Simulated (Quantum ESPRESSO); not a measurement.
Co: projected density-of-states run (part 1 of 2)

- system: Co (P-1, 2 atoms in the cell)
- method: Kohn-Sham DFT of a periodic cell, PBE, DFT+U, GBRV 1.5 PBEsol, spin-polarised (Quantum ESPRESSO 7.5)

The structure derives from a Materials Project entry.

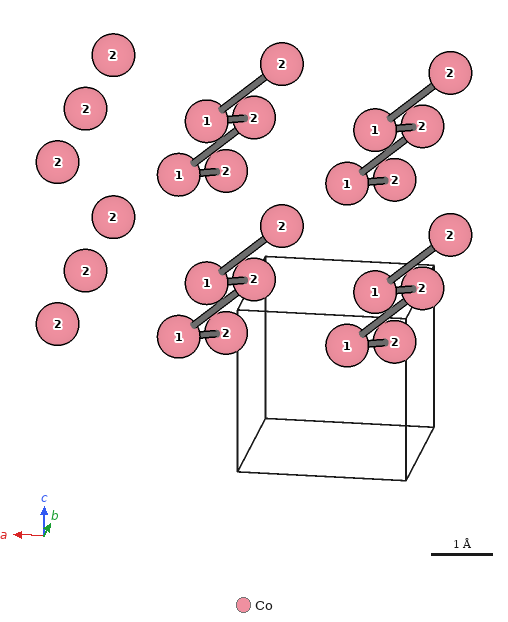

*The input geometry (ball-and-stick view of the cell of the calculation, repeated 2 × 2 × 2, seen at an oblique angle; atoms are numbered from 1 in the order of the input). An atom can appear more than once, as a periodic image.*

Near neighbours in the periodic cell (some may lie outside the picture): Co has 2 Co at 1.79 to 1.85 Å.

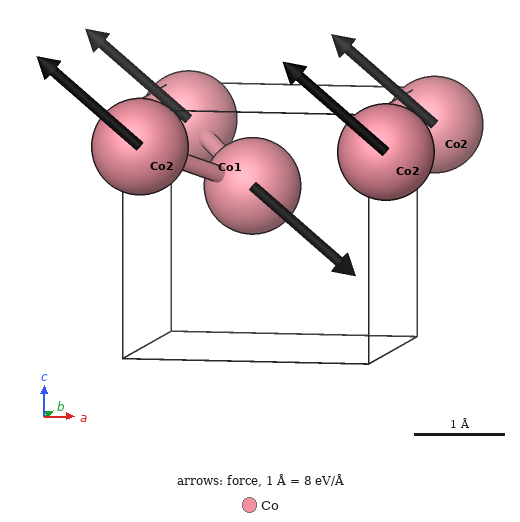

*Forces on the atoms as black arrows (ball-and-stick view of the cell of the calculation, seen slightly off an axis; atoms are numbered from 1 in the order of the input).*

The largest act on Co1, Co2 (12.34 eV/Å). The geometry is not a stationary point of this energy.

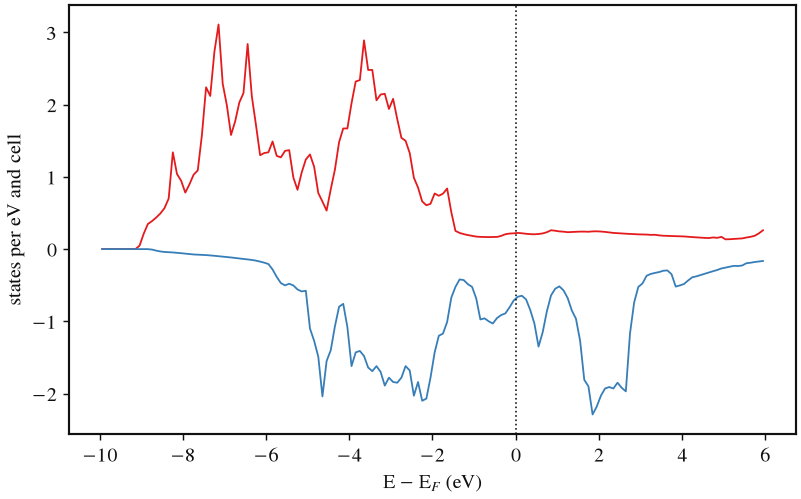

*Density of states from the levels on the mesh of the run, whose fine structure reflects that mesh, with energies from the Fermi level of the run (spin down drawn downwards).*

At the top of the window the curve may fall because the computed bands end.

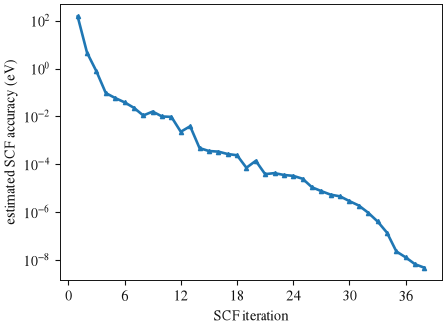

*Convergence of the self-consistent field: estimated SCF accuracy against the iteration.*

The field takes 38 iterations in all.

The input that produced these results follows, with the program's output.

### Input
```
&CONTROL
  calculation = 'scf'
  prefix = 'pwscf'
  outdir = './tmp'
  pseudo_dir = './pseudo'
  tprnfor = .true.
  tstress = .true.
  disk_io = 'low'
/
&SYSTEM
  ibrav = 0
  nat = 2
  ntyp = 1
  ecutwfc = 45
  ecutrho = 360
  nbnd = 28
  input_dft = 'pbe'
  occupations = 'smearing'
  smearing = 'mp'
  degauss = 0.00999582
  nspin = 2
  starting_magnetization(1) = 0.1176
/
&ELECTRONS
  conv_thr = 4d-10
  electron_maxstep = 120
  mixing_beta = 0.3
/
ATOMIC_SPECIES
Co    58.9332 co_pbesol_v1.2.uspp.F.UPF
CELL_PARAMETERS angstrom
   0.0000000000   -2.8046400000    0.0000000000
  -2.8046400000    0.0000000000    0.0000000000
   0.0000000000    0.0000000000   -2.8046400000
ATOMIC_POSITIONS crystal
Co     0.4306918800    0.4926875000    0.6484193800
Co     0.0693081200    0.0073125000    0.8515806200
K_POINTS automatic
6 6 6 0 0 0
HUBBARD {ortho-atomic}
U Co-3d 5.3
```

### File nscf.in
```
&CONTROL
  calculation = 'nscf'
  prefix = 'pwscf'
  outdir = './tmp'
  pseudo_dir = './pseudo'
  disk_io = 'low'
/
&SYSTEM
  ibrav = 0
  nat = 2
  ntyp = 1
  ecutwfc = 45
  ecutrho = 360
  nbnd = 28
  input_dft = 'pbe'
  occupations = 'tetrahedra_opt'
  nspin = 2
  starting_magnetization(1) = 0.1176
/
&ELECTRONS
  conv_thr = 1d-08
  electron_maxstep = 120
  mixing_beta = 0.3
/
ATOMIC_SPECIES
Co    58.9332 co_pbesol_v1.2.uspp.F.UPF
CELL_PARAMETERS angstrom
   0.0000000000   -2.8046400000    0.0000000000
  -2.8046400000    0.0000000000    0.0000000000
   0.0000000000    0.0000000000   -2.8046400000
ATOMIC_POSITIONS crystal
Co     0.4306918800    0.4926875000    0.6484193800
Co     0.0693081200    0.0073125000    0.8515806200
K_POINTS automatic
9 9 9 0 0 0
HUBBARD {ortho-atomic}
U Co-3d 5.3
```

### File projwfc.in
```
&PROJWFC
  prefix = 'pwscf'
  outdir = './tmp'
  filpdos = 'p'
  Emin = 3
  Emax = 28
  DeltaE = 0.05
/
```

Run as:
```bash
OMP_NUM_THREADS=1 pw.x -in pw.in > pw.out
OMP_NUM_THREADS=1 pw.x -in nscf.in > nscf.out
OMP_NUM_THREADS=1 projwfc.x -in projwfc.in > projwfc.out
```

### Output
```
This program is part of the open-source Quantum ESPRESSO suite
     for quantum simulation of materials; please cite
         "P. Giannozzi et al., J. Phys.:Condens. Matter 21 395502 (2009);
         "P. Giannozzi et al., J. Phys.:Condens. Matter 29 465901 (2017);
         "P. Giannozzi et al., J. Chem. Phys. 152 154105 (2020);
          URL
     in publications or presentations arising from this work. More details at

     IMPORTANT: XC functional enforced from input :
     Exchange-correlation= PBE
                           (   1   4   3   4   0   0   0)
     Any further DFT definition will be discarded
     Please, verify this is what you really want

     Message from routine setup:
     using ibrav=0 with symmetry is DISCOURAGED, use correct ibrav instead

     G-vector sticks info
     --------------------
     sticks:   dense  smooth     PW     G-vecs:    dense   smooth      PW
     Sum         797     405    137                17077     6043    1189

     Using Slab Decomposition

     bravais-lattice index     =            0
     lattice parameter (alat)  =       5.3000  a.u.
     unit-cell volume          =     148.8771 (a.u.)^3
     number of atoms/cell      =            2
     number of atomic types    =            1
     number of electrons       =        34.00
     number of Kohn-Sham states=           28
     kinetic-energy cutoff     =      45.0000  Ry
     charge density cutoff     =     360.0000  Ry
     scf convergence threshold =      4.0E-10
     mixing beta               =       0.3000
     number of iterations used =            8  plain     mixing
     Exchange-correlation= PBE
                           (   1   4   3   4   0   0   0)
     Hubbard projectors: ortho-atomic
     Hubbard parameters of DFT+U (Dudarev formulation) in eV:
     U(Co-3d) =  5.3000

     Internal variables: lda_plus_u =T, lda_plus_u_kind = 0

     Internal variables: orbital_resolved =F, hub_pot_fix =F, apply_U = F

     celldm(1)=   5.300001  celldm(2)=   0.000000  celldm(3)=   0.000000
     celldm(4)=   0.000000  celldm(5)=   0.000000  celldm(6)=   0.000000

     crystal axes: (cart. coord. in units of alat)
               a(1) = (   0.000000  -1.000000   0.000000 )
               a(2) = (  -1.000000   0.000000   0.000000 )
               a(3) = (   0.000000   0.000000  -1.000000 )

     reciprocal axes: (cart. coord. in units 2 pi/alat)
               b(1) = ( -0.000000 -1.000000 -0.000000 )
               b(2) = ( -1.000000 -0.000000 -0.000000 )
               b(3) = ( -0.000000 -0.000000 -1.000000 )

     PseudoPot. # 1 for Co read from file:
     co_pbesol_v1.2.uspp.F.UPF
     Pseudo is Ultrasoft + core correction, Zval = 17.0
     Generated by new atomic code, or converted to UPF format
     Using radial grid of  863 points,  6 beta functions with:
                l(1) =   0
                l(2) =   0
                l(3) =   1
                l(4) =   1
                l(5) =   2
                l(6) =   2
     Q(r) pseudized with  8 coefficients,  rinner =    1.200   1.200   1.200
                                                       1.200   1.200

     atomic species   valence    mass     pseudopotential
     Co               17.00    58.93320     Co( 1.00)

     Starting magnetic structure
     atomic species   magnetization
     Co              0.118

      2 Sym. Ops., with inversion, found ( 1 have fractional translation)

   Cartesian axes

     site n.     atom                  positions (alat units)
         1        Co     tau(   1) = (  -0.4926875  -0.4306919  -0.6484194  )
         2        Co     tau(   2) = (  -0.0073125  -0.0693081  -0.8515806  )

     number of k points=   112  Methfessel-Paxton smearing, width (Ry)=  0.0100

     Number of k-points >= 100: set verbosity='high' to print them.

     Dense  grid:    17077 G-vectors     FFT dimensions: (  36,  36,  36)

     Smooth grid:     6043 G-vectors     FFT dimensions: (  24,  24,  24)

     Check: negative core charge=   -0.000019
     Generating pointlists ...
     new r_m :   0.2633 (alat units)  1.3955 (a.u.) for type    1

     Initial potential from superposition of free atoms

     starting charge      32.0000, renormalised to      34.0000

     STARTING HUBBARD OCCUPATIONS:

     =================== HUBBARD OCCUPATIONS ===================
     ------------------------ ATOM    1 ------------------------
     Tr[ns(  1)] (up, down, total) =   5.00000  2.00000  7.00000
     Atomic magnetic moment for atom   1 =   3.00000
     SPIN  1
     eigenvalues:
       1.000  1.000  1.000  1.000  1.000
     eigenvectors (columns):
       1.000  0.000  0.000  0.000  0.000
       0.000  1.000  0.000  0.000  0.000
       0.000  0.000  1.000  0.000  0.000
       0.000  0.000  0.000  1.000  0.000
       0.000  0.000  0.000  0.000  1.000
     occupation matrix ns (before diag.):
       1.000  0.000  0.000  0.000  0.000
       0.000  1.000  0.000  0.000  0.000
       0.000  0.000  1.000  0.000  0.000
       0.000  0.000  0.000  1.000  0.000
       0.000  0.000  0.000  0.000  1.000
     SPIN  2
     eigenvalues:
       0.400  0.400  0.400  0.400  0.400
     eigenvectors (columns):
       1.000  0.000  0.000  0.000  0.000
       0.000  1.000  0.000  0.000  0.000
       0.000  0.000  1.000  0.000  0.000
       0.000  0.000  0.000  1.000  0.000
       0.000  0.000  0.000  0.000  1.000
     occupation matrix ns (before diag.):
       0.400  0.000  0.000  0.000  0.000
       0.000  0.400  0.000  0.000  0.000
       0.000  0.000  0.400  0.000  0.000
       0.000  0.000  0.000  0.400  0.000
       0.000  0.000  0.000  0.000  0.400
     ------------------------ ATOM    2 ------------------------
     Tr[ns(  2)] (up, down, total) =   5.00000  2.00000  7.00000
     Atomic magnetic moment for atom   2 =   3.00000
     SPIN  1
     eigenvalues:
       1.000  1.000  1.000  1.000  1.000
     eigenvectors (columns):
       1.000  0.000  0.000  0.000  0.000
       0.000  1.000  0.000  0.000  0.000
       0.000  0.000  1.000  0.000  0.000
       0.000  0.000  0.000  1.000  0.000
       0.000  0.000  0.000  0.000  1.000
     occupation matrix ns (before diag.):
       1.000  0.000  0.000  0.000  0.000
       0.000  1.000  0.000  0.000  0.000
       0.000  0.000  1.000  0.000  0.000
       0.000  0.000  0.000  1.000  0.000
       0.000  0.000  0.000  0.000  1.000
     SPIN  2
     eigenvalues:
       0.400  0.400  0.400  0.400  0.400
     eigenvectors (columns):
       1.000  0.000  0.000  0.000  0.000
       0.000  1.000  0.000  0.000  0.000
       0.000  0.000  1.000  0.000  0.000
       0.000  0.000  0.000  1.000  0.000
       0.000  0.000  0.000  0.000  1.000
     occupation matrix ns (before diag.):
       0.400  0.000  0.000  0.000  0.000
       0.000  0.400  0.000  0.000  0.000
       0.000  0.000  0.400  0.000  0.000
       0.000  0.000  0.000  0.400  0.000
       0.000  0.000  0.000  0.000  0.400

     Number of occupied Hubbard levels =   14.0000

     Atomic wfc used for Hubbard projectors are orthogonalized

     Starting wfcs are   26 randomized atomic wfcs +    2 random wfcs

     Self-consistent Calculation

     iteration #  1     ecut=    45.00 Ry     beta= 0.30
     Davidson diagonalization with overlap
     ethr =  1.00E-02,  avg # of iterations =  5.3

     =================== HUBBARD OCCUPATIONS ===================
     ------------------------ ATOM    1 ------------------------
     Tr[ns(  1)] (up, down, total) =   4.19747  1.97110  6.16857
     Atomic magnetic moment for atom   1 =   2.22637
     SPIN  1
     eigenvalues:
       0.800  0.828  0.844  0.852  0.874
     eigenvectors (columns):
      -0.049 -0.470 -0.694  0.453  0.300
       0.052 -0.163 -0.430 -0.882  0.091
       0.018 -0.131 -0.281  0.065 -0.948
      -0.060 -0.855  0.504 -0.096 -0.039
       0.995 -0.064  0.024  0.061  0.025
     occupation matrix ns (before diag.):
       0.845 -0.003 -0.009 -0.007  0.002
      -0.003  0.850 -0.003 -0.001 -0.003
      -0.009 -0.003  0.871 -0.001 -0.002
      -0.007 -0.001 -0.001  0.832  0.002
       0.002 -0.003 -0.002  0.002  0.800
     SPIN  2
     eigenvalues:
       0.307  0.350  0.370  0.405  0.538
     eigenvectors (columns):
       0.495  0.754  0.236  0.361  0.008
       0.029 -0.281  0.856 -0.022  0.433
      -0.183  0.490  0.102 -0.842  0.087
       0.849 -0.326 -0.136 -0.392 -0.019
       0.017  0.074 -0.428  0.081  0.897
     occupation matrix ns (before diag.):
       0.348  0.004 -0.012 -0.027  0.001
       0.004  0.400  0.010 -0.004  0.066
      -0.012  0.010  0.389  0.024  0.010
      -0.027 -0.004  0.024  0.328 -0.004
       0.001  0.066  0.010 -0.004  0.506
     ------------------------ ATOM    2 ------------------------
     Tr[ns(  2)] (up, down, total) =   4.19747  1.97110  6.16857
     Atomic magnetic moment for atom   2 =   2.22637
     SPIN  1
     eigenvalues:
       0.800  0.828  0.844  0.852  0.874
     eigenvectors (columns):
      -0.049 -0.470 -0.694  0.453  0.300
       0.052 -0.163 -0.430 -0.882  0.091
       0.018 -0.131 -0.281  0.065 -0.948
      -0.060 -0.855  0.504 -0.096 -0.039
       0.995 -0.064  0.024  0.061  0.025
     occupation matrix ns (before diag.):
       0.845 -0.003 -0.009 -0.007  0.002
      -0.003  0.850 -0.003 -0.001 -0.003
      -0.009 -0.003  0.871 -0.001 -0.002
      -0.007 -0.001 -0.001  0.832  0.002
       0.002 -0.003 -0.002  0.002  0.800
     SPIN  2
     eigenvalues:
       0.307  0.350  0.370  0.405  0.538
     eigenvectors (columns):
       0.495  0.754  0.236  0.361  0.008
       0.029 -0.281  0.856 -0.022  0.433
      -0.183  0.490  0.102 -0.842  0.087
       0.849 -0.326 -0.136 -0.392 -0.019
       0.017  0.074 -0.428  0.081  0.897
     occupation matrix ns (before diag.):
       0.348  0.004 -0.012 -0.027  0.001
       0.004  0.400  0.010 -0.004  0.066
      -0.012  0.010  0.389  0.024  0.010
      -0.027 -0.004  0.024  0.328 -0.004
       0.001  0.066  0.010 -0.004  0.506

     Number of occupied Hubbard levels =   12.3371

     total energy              =    -593.93161241 Ry
     estimated scf accuracy    <      11.02748824 Ry

     total magnetization       =     4.33 Bohr mag/cell
     absolute magnetization    =     4.41 Bohr mag/cell

     iteration #  2     ecut=    45.00 Ry     beta= 0.30
     Davidson diagonalization with overlap
     ethr =  1.00E-02,  avg # of iterations =  2.0

     total energy              =    -596.25487720 Ry
     estimated scf accuracy    <       0.33648167 Ry

     total magnetization       =     3.80 Bohr mag/cell
     absolute magnetization    =     4.02 Bohr mag/cell

     iteration #  3     ecut=    45.00 Ry     beta= 0.30
     Davidson diagonalization with overlap
     ethr =  9.90E-04,  avg # of iterations =  1.3

     total energy              =    -596.32637243 Ry
     estimated scf accuracy    <       0.05668297 Ry

     total magnetization       =     3.98 Bohr mag/cell
     absolute magnetization    =     4.21 Bohr mag/cell

     iteration #  4     ecut=    45.00 Ry     beta= 0.30
     Davidson diagonalization with overlap
     ethr =  1.67E-04,  avg # of iterations =  1.7

     total energy              =    -596.33445716 Ry
     estimated scf accuracy    <       0.00700090 Ry

     total magnetization       =     3.80 Bohr mag/cell
     absolute magnetization    =     4.17 Bohr mag/cell

     iteration #  5     ecut=    45.00 Ry     beta= 0.30
     Davidson diagonalization with overlap
     ethr =  2.06E-05,  avg # of iterations =  2.3

     total energy              =    -596.33743231 Ry
     estimated scf accuracy    <       0.00432888 Ry

     total magnetization       =     3.80 Bohr mag/cell
     absolute magnetization    =     4.18 Bohr mag/cell

     iteration #  6     ecut=    45.00 Ry     beta= 0.30
     Davidson diagonalization with overlap
     ethr =  1.27E-05,  avg # of iterations =  1.1

     total energy              =    -596.34125059 Ry
     estimated scf accuracy    <       0.00290203 Ry

     total magnetization       =     3.78 Bohr mag/cell
     absolute magnetization    =     4.18 Bohr mag/cell

     iteration #  7     ecut=    45.00 Ry     beta= 0.30
     Davidson diagonalization with overlap
     ethr =  8.54E-06,  avg # of iterations =  1.1

     total energy              =    -596.34475624 Ry
     estimated scf accuracy    <       0.00168500 Ry

     total magnetization       =     3.76 Bohr mag/cell
     absolute magnetization    =     4.17 Bohr mag/cell
```

Time and hardware: the Quantum ESPRESSO run behind this (2 atoms in its input) took 3.3 min on one thread of AMD EPYC 9R14 (Zen 4). The host was shared, so the time is rough.
